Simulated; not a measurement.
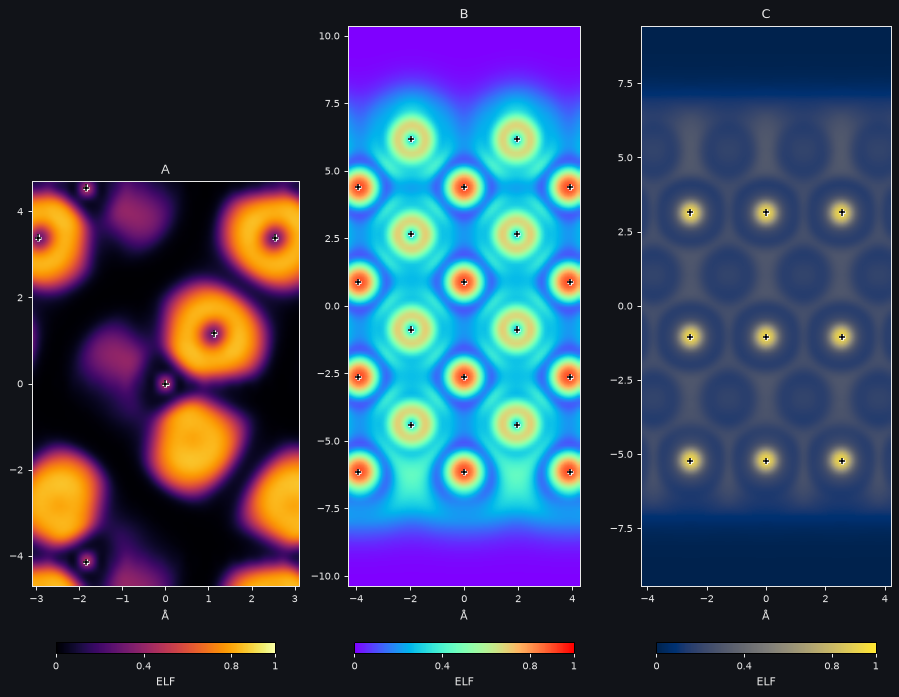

The electron localisation function of 3 systems, each on a plane through atoms (crosses mark nuclei in the plane).

These are results of DFT PBE, scalar-relativistic, plane waves, PAW, not measurements.

System 1: Cu (slab), the (11̄0) plane of the calculation cell, a cut from vacuum to vacuum. Computed without spin polarisation.

System 2: SiO2, the (110) plane of the conventional cell. Space group P3₂21.

```
CELL_PARAMETERS angstrom
5.02063 0.00000 0.00000
-2.51032 4.34800 0.00000
0.00000 0.00000 5.50930
ATOMIC_POSITIONS crystal
Si 0.47654 0.00000 0.66667
Si 0.00000 0.47654 0.33333
Si 0.52346 0.52346 0.00000
O 0.25574 0.41446 0.20542
O 0.58554 0.84128 0.87208
O 0.15872 0.74426 0.53875
O 0.41446 0.25574 0.79458
O 0.84128 0.58554 0.12792
O 0.74426 0.15872 0.46125
```

System 3: MnIr (slab), the (11̄0) plane of the calculation cell, a cut from vacuum to vacuum. Not relaxed (largest force component 1.1 eV/Å); spin-polarised.

```xyz
8
Lattice="2.7817 0.0000 0.0000 0.0000 2.7817 0.0000 0.0000 0.0000 27.3384" Properties=species:S:1:pos:R:3 pbc="T T T"
Mn    1.3908    1.3908    7.5000
Ir    0.0000    0.0000    9.2625
Mn    1.3908    1.3908   11.0253
Ir    0.0000    0.0000   12.7878
Mn    1.3908    1.3908   14.5506
Ir    0.0000    0.0000   16.3131
Mn    1.3908    1.3908   18.0759
Ir    0.0000    0.0000   19.8384
```

Which map belongs to which system?

Panel A is system 2, SiO2: the plane holds Si and O. Si–O (1.63 Å): the ELF peaks at about 0.85 between the atoms (a polar covalent bond). Panel B is system 3, MnIr: the plane holds Mn and Ir. Mn–Ir (2.64 Å): the ELF is about 0.35 at the midpoint. Panel C is system 1, Cu: the plane holds Cu. Cu–Cu (2.57 Å): the ELF is about 0.25 at the midpoint: no shared electron pair shows on this line.

Run times: 3 timed runs behind this (PBE single point; inputs of 6 to 9 atoms) needed 4.8 to 89 s of wall time each, on 1 to 2 threads of Intel Xeon Platinum 8259CL (Skylake/Cascade Lake). Launch command of the longest: `dft run input.yaml --threads 2 --pin off --max-ram 5120MiB --backend cpu --events-out ev --progress --plain --runs-dir out`. The hosts were shared, so the times are rough. The program was a development build.
